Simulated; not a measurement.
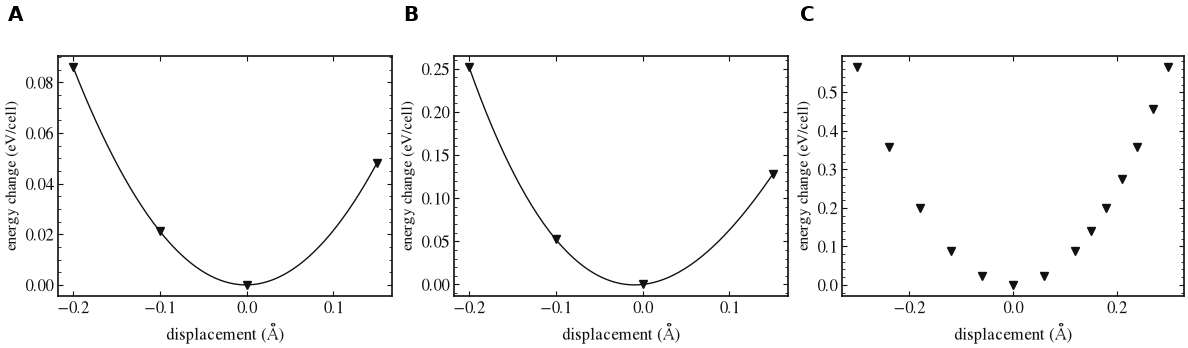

Each panel shows the energy change against displacement for one of these solids: TiAl₃, I4/mmm (No. 139), 15.7 Å³/atom, direction [0.0, 0.0, 1.0], moved atom 2; TiO₂, P4_2/mnm (No. 136), 10.4 Å³/atom, direction [0.46108, -0.46108, -0.75816], moved atom 1; ZrO₂, Fm-3m (No. 225), 10.9 Å³/atom, direction [1.0, 0.0, 0.0], moved atom 5.

Computed with an electronic-structure code: one atom of a crystal moved along a line, all else fixed, by plane-wave density functional theory with PAW datasets, free energies less that of the undisturbed cell, pressure positive in compression; scalar-relativistic. Level: r2SCAN, no spin polarisation.

**Which panel belongs to which solid?**

A is TiAl₃ (energy change from 0.0000 eV/cell to 0.0861 eV/cell); B is TiO₂ (energy change from 0.0000 eV/cell to 0.2521 eV/cell); C is ZrO₂ (energy change from 0.0000 eV/cell to 0.5655 eV/cell).

For ZrO₂, limits of the calculation: reference crystal is not relaxed.

Run times: 18 of the runs behind this (r2SCAN single point; inputs of 4 to 12 atoms) took 8 s to 1.9 min of wall time each (median 34 s), on 1 to 2 threads of various AMD EPYC and Intel Xeon processors. The hosts were shared, so the times are rough. The program was a development build.
